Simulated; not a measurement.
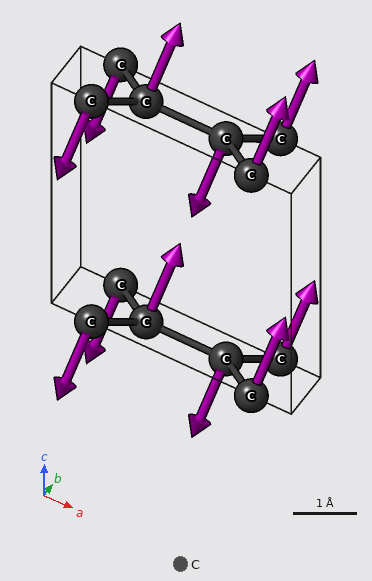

The lowest optical mode of crystalline C, space group C2/m (No. 12), at the zone centre. The purple arrows give the relative displacements of the atoms. A ball-and-stick model of the conventional cell (2 times the calculation's cell), seen slightly off an axis. Lengths and directions refer to the drawn axes.

All numbers below come from DFT PBE+D3(BJ), scalar-relativistic, plane waves, PAW. Settings: plane-wave cutoff 420 eV; k-point mesh 14 × 14 × 8; occupations fixed; no spin polarisation.

Frequencies are those without the non-analytic (LO–TO) term.

**Is the structure stable against all modes at this point?**

Yes: this softest mode has a real frequency, and so have all others here. That speaks for this wave vector alone: the rest of the zone wasn't checked in this run. This is the A_g mode at 867 cm⁻¹, the lowest optical level, Raman-active by symmetry. All motion is along [1 0 3]; atoms of one kind move against one another, with no net shift of their sublattice; the C–C bond lengths don't change to first order, so for these it is a bending, tilting or sliding motion.
